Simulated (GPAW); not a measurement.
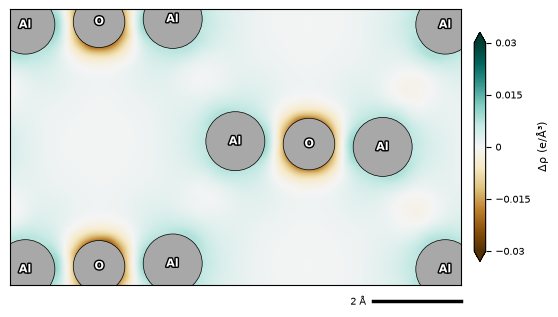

Al2O3. Difference of the valence pseudo-densities of two functionals at the same geometry, on the (101) plane of the calculation cell: PBEsol less RPBE.

Space group Pnnm; a cell that goes back to a database of computed crystals (as listed there, or changed since), not necessarily the ambient phase.

Both computed with GPAW (plane waves, PAW), on the same k-point mesh. Grey discs cover the atomic cores.

Where does the change of functional move the electrons?

Against RPBE, PBEsol gives less density around O (−0.008 e/Å³ on average at 0.7 Å from the nucleus).

Wall times with 10 atoms in the input: PBEsol band structure, 8.1 min; RPBE band structure, 8.2 min. They ran on one thread of Arm Neoverse V1. Each time covers all that its run computed. The hosts were shared, so the times are rough.
